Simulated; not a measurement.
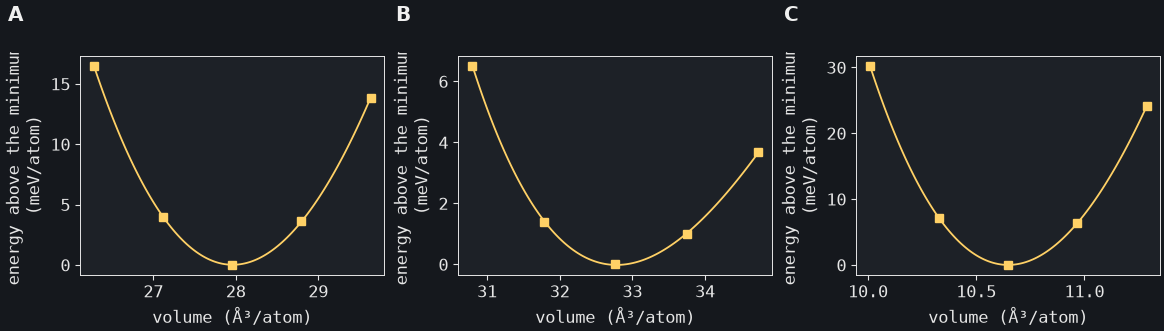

Each panel shows the energy above the minimum against volume for one of these solids: HgTe, P3_121 (No. 152); InSb, Pmmn (No. 59); SiNi₂, P6_3/mmc (No. 194).

Method: third-order Birch-Murnaghan fit to density functional energies at scaled volumes of the given relaxed cell, shape and atoms relaxed at each volume (as far as symmetry leaves them free); energies count from the fitted minimum; plane waves with PAW datasets, Γ-centred k mesh. Level: r2SCAN, no spin polarisation.

### Which panel belongs to which solid?

A is InSb (energy above the minimum from 0.0 meV/atom to 16.5 meV/atom, V0 27.96 Å³/atom, B0 48 GPa); B is HgTe (energy above the minimum from 0.0 meV/atom to 6.5 meV/atom, V0 32.78 Å³/atom, B0 13.3 GPa); C is SiNi₂ (energy above the minimum from 0.0 meV/atom to 30.2 meV/atom, V0 10.65 Å³/atom, B0 225 GPa).

For HgTe, limits of the calculation: pressure derivative unusual.

For SiNi₂, limits of the calculation: no spin polarisation, a magnetic state may lie lower.

Time and hardware: 15 of the runs behind this (inputs of 4 to 6 atoms) took 58 s to 3 min of wall time each (median 1.9 min), on 1 to 2 threads of various AMD EPYC, Arm Neoverse and Intel Xeon processors. The hosts were shared, and the program was a development build.
